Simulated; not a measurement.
# SrAlSi: a line through a two-coordinate scan

One line of a two-coordinate grid on SrAlSi (P-6m2, No. 187; 3 atoms in the cell): lattice constant a (and b) is varied, at lattice constant c = 4.503 Å.

Method: DFT PBE, scalar-relativistic, plane waves, PAW.

1 further run of the same task is left out (set aside as unsound or not needed).

**1. Starting point**

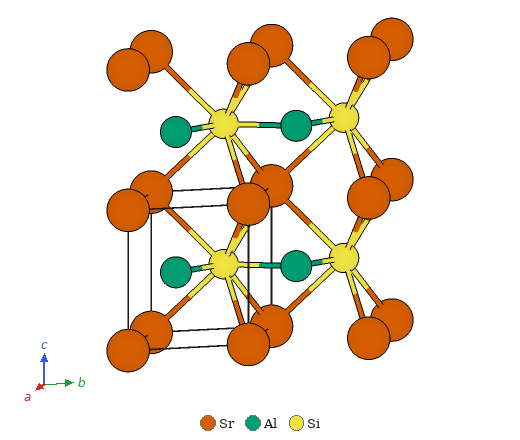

Start, viewed slightly off an axis; strontium orange, aluminium teal, silicon yellow. 1×2×2 cells are drawn. Atoms on the faces are drawn again on the opposite ones.

Coordinates:

```
CELL_PARAMETERS angstrom
4.26892 0.00000 0.00000
-2.13446 3.69699 0.00000
0.00000 0.00000 4.74055
ATOMIC_POSITIONS crystal
Sr 0.00000 0.00000 0.00000
Al 0.66667 0.33333 0.50000
Si 0.33333 0.66667 0.50000
```

It goes back to an entry of the Materials Project, which need not be the stable form.

It is the result of an earlier relaxation at this level (volume 24.94 Å³/atom; gap on the mesh: none (metal)).

**2. What is varied**

The energy is mapped over the lattice constants a and c of the conventional cell.

- lattice constant a (and b): 5 values from 3.970 to 4.568 Å
- lattice constant c: 5 values from 4.503 to 4.978 Å

Nothing else is relaxed (symmetry fixes all fractional coordinates). Energies count from the relaxed crystal. Points are written as (first, second).

**3. Grid point (3.970 Å, 4.503 Å)**

Input file input.yaml:

```yaml
crystal:
  lattice:
    - [3.9701, 0.0, 0.0]
    - [-1.98505, 3.4382074556, 0.0]
    - [0.0, 0.0, 4.5035]
  atoms:
    - { symbol: Sr, position: [0.0, 0.0, 0.0] }
    - { symbol: Al, position: [0.6666666667, 0.3333333333, 0.5] }
    - { symbol: Si, position: [0.3333333333, 0.6666666667, 0.5] }
basis:
  ecutwfc: 420
kpoints:
  mp_grid: { grid: [12, 12, 8] }
hamiltonian:
  xc: pbe
scf:
  occupations: { method: gaussian, width: 0.15 }
output:
  forces: true
  stress: true
  eigenvalues: true
```

Command:

```
$ dft run input.yaml --threads 1 --pin off --max-ram 2048MiB --backend cpu --events-out ev --progress --plain --runs-dir out
```

What it wrote (excerpt; [...] marks lines left out):

```text
Warning: RAYON_NUM_THREADS=1 ignored (pool sized by the plan → 1); use --threads N
[...]
Pseudopotentials: kind: paw
Pseudopotential: Sr, paw, valence charge 10, recommended cutoff 420 eV (normal), Sr.paw
Pseudopotential: Al, paw, valence charge 3, recommended cutoff 420 eV (normal), Al.paw
Pseudopotential: Si, paw, valence charge 4, recommended cutoff 420 eV (normal), Si.paw
Functional definition: PBE
[...]
Crystal: 3 atoms, lattice volume = 61.473 Å³
Basis set: ecut = 420 eV, 1191 PW (Γ), exchange–correlation on 54×54×64 points (8 copies of the dense FFT grid, shifted against one another)
Bands: 13, of which v1, the nominal top of the filled ones, is band 9 counted from 1 (8 counted from 0)
Symmetry: 12 space group operations
Space group: P-6m2 (ITA 187), of the structure as read, at distance tolerance 3.9e-5 Å
k-points: 95 of 1152 (time reversal used)
[...]
SCF iter   1: F=—  HF=-4718.100678 eV  |F-HF|=—  |Δ(HF+E_count)|=         —  Δρ=2.12e-3  dr2=5.88e-3  ethr=1.77e-3  ⟨swp⟩=6.6  Hψ=9118  notcnv=0
[...]
SCF iter   7: F=-4718.099483 eV  HF=-4718.099483 eV  |F-HF|=6.97e-8  |Δ(HF+E_count)|=   4.70e-7  Δρ=8.53e-6  dr2=9.14e-8  ethr=5.88e-10  ⟨swp⟩=5.5  Hψ=6615  notcnv=0
[...]
SCF converged after 7 iterations
Free energy (F): -4718.099483 eV
[...]
E sigma→0 (E₀):  -4718.093291 eV
Entropy (-TS):   -0.012384 eV (-4.128 meV/atom)
Fermi energy:    9.113794 eV
[...]
--- Forces (eV/Å), atoms counted from 1 ---
  atom   1  Sr     0.00000000     0.00000000     0.00000000
  atom   2  Al    -0.00000000    -0.00000000     0.00000000
  atom   3  Si     0.00000000     0.00000000     0.00000000
[...]
--- Stress (GPa, compression-positive) ---
       20.932596      -0.000000       0.000000
        0.000000      20.932596       0.000000
        0.000000       0.000000       9.982569
  P = ⅓ Tr σ = 17.2826 GPa (172.826 kbar)
--- Band table (eV; the first three rows and the last of 95) ---
  k-point 0: bands = ["-25.5771", "-7.8150", "-7.5287", "-7.5287", "-1.2958", "7.4249", "7.8563", "7.8563", "8.6629", "11.2169", "11.9409", "11.9409", "13.8888"]
[...]
```

Run time: 7.6 s. Hardware: 1 thread of Arm Neoverse V1, shared host; peak memory 0.37 GiB.

That is 212 meV/atom from the zero.

**4. The run at (4.120 Å, 4.503 Å)**

input.yaml, as its differences from that of step 3:

```diff
@@ -2,4 +2,4 @@
   lattice:
-    - [3.9701, 0.0, 0.0]
-    - [-1.98505, 3.4382074556, 0.0]
+    - [4.1195, 0.0, 0.0]
+    - [-2.05975, 3.5675916509, 0.0]
     - [0.0, 0.0, 4.5035]
```

Command:

```
$ dft run input.yaml --threads 1 --pin off --max-ram 2048MiB --backend cpu --events-out ev --progress --plain --runs-dir out
```

What it wrote (excerpt; [...] marks lines left out):

```text
Warning: RAYON_NUM_THREADS=1 ignored (pool sized by the plan → 1); use --threads N
[...]
[... 5 set-up lines as earlier in the session ...]
[...]
Crystal: 3 atoms, lattice volume = 66.187 Å³
Basis set: ecut = 420 eV, 1275 PW (Γ), exchange–correlation on 60×60×64 points (8 copies of the dense FFT grid, shifted against one another)
Bands: 13, of which v1, the nominal top of the filled ones, is band 9 counted from 1 (8 counted from 0)
[... 1 set-up line as earlier in the session ...]
Space group: P-6m2 (ITA 187), of the structure as read, at distance tolerance 4.0e-5 Å
k-points: 95 of 1152 (time reversal used)
[...]
SCF iter   8: F=-4718.535376 eV  HF=-4718.535376 eV  |F-HF|=4.61e-10  |Δ(HF+E_count)|=   4.81e-8  Δρ=8.16e-7  dr2=6.65e-10  ethr=5.88e-10  ⟨swp⟩=6.2  Hψ=5854  notcnv=0
[...]
SCF converged after 8 iterations
Free energy (F): -4718.535376 eV
[...]
E sigma→0 (E₀):  -4718.528667 eV
Entropy (-TS):   -0.013417 eV (-4.472 meV/atom)
Fermi energy:    8.367673 eV
[...]
--- Forces (eV/Å), atoms counted from 1 ---
  atom   1  Sr    -0.00000000    -0.00000000     0.00000000
  atom   2  Al     0.00000000     0.00000000     0.00000000
  atom   3  Si    -0.00000000    -0.00000000     0.00000000
[...]
--- Stress (GPa, compression-positive) ---
        9.415390       0.000000       0.000000
        0.000000       9.415390       0.000000
        0.000000       0.000000       6.486807
  P = ⅓ Tr σ = 8.4392 GPa (84.392 kbar)
--- Band table (eV; the first three rows and the last of 95) ---
  k-point 0: bands = ["-26.5057", "-8.6907", "-8.4785", "-8.4785", "-1.7118", "6.8458", "6.9572", "6.9572", "8.0846", "9.6972", "10.9405", "10.9405", "12.9249"]
[...]
```

Wall time 8.1 s (1 thread of Arm Neoverse V1, shared host); peak memory 0.38 GiB.

That is 66 meV/atom from the zero.

**5. The run at (4.269 Å, 4.503 Å)**

input.yaml, as its differences from that of step 4:

```diff
@@ -2,4 +2,4 @@
   lattice:
-    - [4.1195, 0.0, 0.0]
-    - [-2.05975, 3.5675916509, 0.0]
+    - [4.2689158598, 0.0, 0.0]
+    - [-2.1344579299, 3.6969895812, 0.0]
     - [0.0, 0.0, 4.5035]
```

Command:

```
$ dft run input.yaml --threads 1 --pin off --max-ram 2048MiB --backend cpu --events-out ev --progress --plain --runs-dir out
```

What it wrote (excerpt; [...] marks lines left out):

```text
Warning: RAYON_NUM_THREADS=1 ignored (pool sized by the plan → 1); use --threads N
[...]
[... 5 set-up lines as earlier in the session ...]
[...]
Crystal: 3 atoms, lattice volume = 71.075 Å³
Basis set: ecut = 420 eV, 1413 PW (Γ), exchange–correlation on 60×60×64 points (8 copies of the dense FFT grid, shifted against one another)
Bands: 13, of which v1, the nominal top of the filled ones, is band 9 counted from 1 (8 counted from 0)
[... 1 set-up line as earlier in the session ...]
Space group: P-6m2 (ITA 187), of the structure as read, at distance tolerance 4.1e-5 Å
k-points: 95 of 1152 (time reversal used)
[...]
SCF iter   7: F=-4718.690348 eV  HF=-4718.690348 eV  |F-HF|=6.42e-8  |Δ(HF+E_count)|=   4.02e-7  Δρ=6.92e-6  dr2=8.11e-8  ethr=5.88e-10  ⟨swp⟩=5.2  Hψ=6565  notcnv=0
[...]
SCF converged after 7 iterations
Free energy (F): -4718.690348 eV
[...]
E sigma→0 (E₀):  -4718.683814 eV
Entropy (-TS):   -0.013069 eV (-4.356 meV/atom)
Fermi energy:    7.684089 eV
[...]
--- Forces (eV/Å), atoms counted from 1 ---
  atom   1  Sr    -0.00000000     0.00000000    -0.00000000
  atom   2  Al     0.00000000    -0.00000000     0.00000000
  atom   3  Si     0.00000000     0.00000000    -0.00000000
[...]
--- Stress (GPa, compression-positive) ---
        1.276761      -0.000000      -0.000000
       -0.000000       1.276761       0.000000
       -0.000000       0.000000       3.862121
  P = ⅓ Tr σ = 2.1385 GPa (21.385 kbar)
--- Band table (eV; the first three rows and the last of 95) ---
  k-point 0: bands = ["-27.3808", "-9.5199", "-9.3620", "-9.3620", "-2.0738", "6.1738", "6.1738", "6.3454", "7.5114", "8.3775", "10.0319", "10.0319", "12.0584"]
[...]
```

It took 9.2 s on 1 thread of Arm Neoverse V1, shared host; peak memory 0.39 GiB.

On the map this point reads 15 meV/atom.

**6. The run at (4.418 Å, 4.503 Å)**

input.yaml, as its differences from that of step 5:

```diff
@@ -2,4 +2,4 @@
   lattice:
-    - [4.2689158598, 0.0, 0.0]
-    - [-2.1344579299, 3.6969895812, 0.0]
+    - [4.4183, 0.0, 0.0]
+    - [-2.20915, 3.8263600415, 0.0]
     - [0.0, 0.0, 4.5035]
```

Command:

```
$ dft run input.yaml --threads 1 --pin off --max-ram 2048MiB --backend cpu --events-out ev --progress --plain --runs-dir out
```

What it wrote (excerpt; [...] marks lines left out):

```text
Warning: RAYON_NUM_THREADS=1 ignored (pool sized by the plan → 1); use --threads N
[...]
[... 5 set-up lines as earlier in the session ...]
[...]
Crystal: 3 atoms, lattice volume = 76.136 Å³
Basis set: ecut = 420 eV, 1509 PW (Γ), exchange–correlation on 60×60×64 points (8 copies of the dense FFT grid, shifted against one another)
Bands: 13, of which v1, the nominal top of the filled ones, is band 9 counted from 1 (8 counted from 0)
[... 1 set-up line as earlier in the session ...]
Space group: P-6m2 (ITA 187), of the structure as read, at distance tolerance 4.2e-5 Å
k-points: 95 of 1152 (time reversal used)
[...]
SCF iter   7: F=-4718.635927 eV  HF=-4718.635927 eV  |F-HF|=4.93e-8  |Δ(HF+E_count)|=   3.30e-7  Δρ=5.91e-6  dr2=6.28e-8  ethr=5.88e-10  ⟨swp⟩=5.2  Hψ=6898  notcnv=0
[...]
SCF converged after 7 iterations
Free energy (F): -4718.635927 eV
[...]
E sigma→0 (E₀):  -4718.629971 eV
Entropy (-TS):   -0.011911 eV (-3.970 meV/atom)
Fermi energy:    7.037316 eV
[...]
--- Forces (eV/Å), atoms counted from 1 ---
  atom   1  Sr    -0.00000000    -0.00000000     0.00000000
  atom   2  Al    -0.00000000     0.00000000     0.00000000
  atom   3  Si     0.00000000    -0.00000000     0.00000000
[...]
--- Stress (GPa, compression-positive) ---
       -4.306944      -0.000000       0.000000
        0.000000      -4.306944       0.000000
        0.000000       0.000000       2.027484
  P = ⅓ Tr σ = -2.1955 GPa (-21.955 kbar)
--- Band table (eV; the first three rows and the last of 95) ---
  k-point 0: bands = ["-28.2051", "-10.3040", "-10.1868", "-10.1868", "-2.3913", "5.4881", "5.4881", "5.9113", "6.7168", "7.4634", "9.2030", "9.2030", "11.2751"]
[...]
```

Run time: 10 s. Hardware: 1 thread of Arm Neoverse V1, shared host; peak memory 0.39 GiB.

On the map this point reads 33 meV/atom.

**7. Point (4.568 Å, 4.503 Å)**

input.yaml, as its differences from that of step 6:

```diff
@@ -2,4 +2,4 @@
   lattice:
-    - [4.4183, 0.0, 0.0]
-    - [-2.20915, 3.8263600415, 0.0]
+    - [4.5677, 0.0, 0.0]
+    - [-2.28385, 3.9557442369, 0.0]
     - [0.0, 0.0, 4.5035]
```

Command:

```
$ dft run input.yaml --threads 1 --pin off --max-ram 2048MiB --backend cpu --events-out ev --progress --plain --runs-dir out
```

What it wrote (excerpt; [...] marks lines left out):

```text
Warning: RAYON_NUM_THREADS=1 ignored (pool sized by the plan → 1); use --threads N
[...]
[... 5 set-up lines as earlier in the session ...]
[...]
Crystal: 3 atoms, lattice volume = 81.372 Å³
Basis set: ecut = 420 eV, 1581 PW (Γ), exchange–correlation on 64×64×64 points (8 copies of the dense FFT grid, shifted against one another)
Bands: 13, of which v1, the nominal top of the filled ones, is band 9 counted from 1 (8 counted from 0)
[... 1 set-up line as earlier in the session ...]
Space group: P-6m2 (ITA 187), of the structure as read, at distance tolerance 4.3e-5 Å
k-points: 95 of 1152 (time reversal used)
[...]
SCF iter   7: F=-4718.431867 eV  HF=-4718.431867 eV  |F-HF|=4.04e-8  |Δ(HF+E_count)|=   2.80e-7  Δρ=5.33e-6  dr2=5.54e-8  ethr=5.88e-10  ⟨swp⟩=5.4  Hψ=7203  notcnv=0
[...]
SCF converged after 7 iterations
Free energy (F): -4718.431867 eV
[...]
E sigma→0 (E₀):  -4718.425485 eV
Entropy (-TS):   -0.012764 eV (-4.255 meV/atom)
Fermi energy:    6.406497 eV
[...]
--- Forces (eV/Å), atoms counted from 1 ---
  atom   1  Sr    -0.00000000    -0.00000000     0.00000000
  atom   2  Al    -0.00000000     0.00000000     0.00000000
  atom   3  Si     0.00000000    -0.00000000     0.00000000
[...]
--- Stress (GPa, compression-positive) ---
       -7.850144       0.000000       0.000000
        0.000000      -7.850144       0.000000
        0.000000       0.000000       0.855906
  P = ⅓ Tr σ = -4.9481 GPa (-49.481 kbar)
--- Band table (eV; the first three rows and the last of 95) ---
  k-point 0: bands = ["-28.9868", "-11.0506", "-10.9641", "-10.9641", "-2.6679", "4.8889", "4.8889", "5.5350", "5.6856", "6.9526", "8.4459", "8.4459", "10.5599"]
[...]
```

Run time: 11 s. Hardware: 1 thread of Arm Neoverse V1, shared host; peak memory 0.4 GiB.

Energy on the map's scale: 101 meV/atom.

**8. Changing settings: pseudopotentials.kind nc, pseudopotentials.accuracy standard, accuracy high**

input.yaml, as its differences from that of step 7:

```diff
@@ -15,2 +15,3 @@
   xc: pbe
+  pseudopotentials: { kind: nc, accuracy: standard }
 scf:
@@ -19,3 +20,4 @@
   forces: true
+  eigenvalues: true
   stress: true
-  eigenvalues: true
+accuracy: high
```

Command:

```
$ dft run input.yaml --threads 1 --pin off --max-ram 2048MiB --backend cpu --events-out ev --progress --plain --runs-dir out
```

What it wrote (excerpt; [...] marks lines left out):

```text
Warning: basis.ecutwfc = 420 eV is below the records' recommended 925.187132 eV, and the density's cutoff is lower with it unless basis.ecutrho_ratio is high enough to keep the records' density cutoff: compare with a run at a higher cutoff
Warning: RAYON_NUM_THREADS=1 ignored (pool sized by the plan → 1); use --threads N
[...]
Pseudopotentials: kind: nc
Pseudopotential: Sr, nc, valence charge 10, recommended cutoff 925.187132 eV (normal), Sr.nc.paw (PseudoDojo's, or run here from an input of PseudoDojo's; its table is named by hamiltonian.pseudopotentials.accuracy)
Pseudopotential: Al, nc, valence charge 3, recommended cutoff 544.227725 eV (normal), Al.nc.paw (PseudoDojo's, or run here from an input of PseudoDojo's; its table is named by hamiltonian.pseudopotentials.accuracy)
Pseudopotential: Si, nc, valence charge 4, recommended cutoff 489.804952 eV (normal), Si.nc.paw (PseudoDojo's, or run here from an input of PseudoDojo's; its table is named by hamiltonian.pseudopotentials.accuracy)
[... 1 set-up line as earlier in the session ...]
[...]
k-points: 95 of 1152 (time reversal used)
[...]
SCF iter   1: F=—  HF=-1109.384513 eV  |F-HF|=—  |Δ(HF+E_count)|=         —  Δρ=2.25e-2  dr2=3.23e-1  ethr=3.10e-3  ⟨swp⟩=7.1  Hψ=8726  notcnv=0
[...]
SCF iter  10: F=-1109.355086 eV  HF=-1109.355086 eV  |F-HF|=1.14e-12  |Δ(HF+E_count)|=  1.82e-11  Δρ=6.01e-8  dr2=2.45e-12  ethr=1.00e-12  ⟨swp⟩=6.7  Hψ=5484  notcnv=0
[...]
SCF converged after 10 iterations
Free energy (F): -1109.355086 eV
[...]
E sigma→0 (E₀):  -1109.348692 eV
Entropy (-TS):   -0.012789 eV (-4.263 meV/atom)
Fermi energy:    6.452077 eV
[...]
--- Forces (eV/Å), atoms counted from 1 ---
  atom   1  Sr    -0.00000000    -0.00000000     0.00000000
  atom   2  Al    -0.00000000     0.00000000     0.00000000
  atom   3  Si     0.00000000    -0.00000000     0.00000000
[...]
--- Stress (GPa, compression-positive) ---
       -7.859684       0.000000       0.000000
        0.000000      -7.859684       0.000000
        0.000000       0.000000       0.883045
  P = ⅓ Tr σ = -4.9454 GPa (-49.454 kbar)
--- Band table (eV; the first three rows and the last of 95) ---
  k-point 0: bands = ["-29.0631", "-10.9638", "-10.8779", "-10.8779", "-2.6235", "4.9348", "4.9348", "5.5852", "5.7309", "6.9972", "8.5009", "8.5009", "10.5830"]
[...]
```

It took 13 s on 1 thread of Arm Neoverse V1, shared host; peak memory 0.34 GiB.

```csv
run,ending,energy change,pressure (GPa),gap (eV),force (eV/Å),cycles,time
step 7,converged,-,-4.9,0.00,0.00,7,11 s
variant,converged,not comparable,-4.9,0.00,0.00,10,13 s
```

A change of potentials puts the total energy on another scale; pressure, gap, moments and forces, where computed, barely move. The cutoff is far under what these potentials recommend, so these values carry a basis error that can be large.

**9. The line in numbers**

| lattice constant a (and b) (Å) | step | energy (meV/atom) | slope (meV/atom per Å) | pressure (GPa) |
| --- | --- | --- | --- | --- |
| 3.970 | 3 | 212 | −1349 | 17.3 |
| 4.120 | 4 | 66 | −629 | 8.4 |
| 4.269 | 5 | 15 | −88 | 2.1 |
| 4.418 | 6 | 33 | 309 | −2.2 |
| 4.568 | 7 | 101 | 582 | −4.9 |

Energies count from the relaxed crystal. Slopes come from the forces (and the stress, where the cell changes), not from differences of energies.

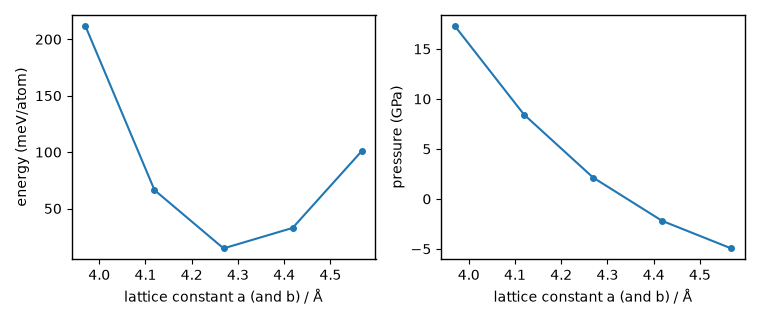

Energy and pressure along the line.

```csv
run,outcome
"step 8, run with pseudopotentials.kind nc, pseudopotentials.accuracy standard, accuracy high (against step 7)",converged
```

The lowest point of the line is at 4.269 Å, 15 meV/atom from the zero. Energies and slopes round the minimum, fitted together, put the minimum at 4.2980 Å, with a curvature of about 2900 meV/atom per Å². The well is lopsided: two grid steps out, the energy rises by 197 meV/atom towards smaller values and 86 meV/atom towards larger ones. The highest point computed, at 3.970 Å, lies 197 meV/atom above the lowest. This is one cut through a surface in two coordinates; the map's lowest point lies off it.
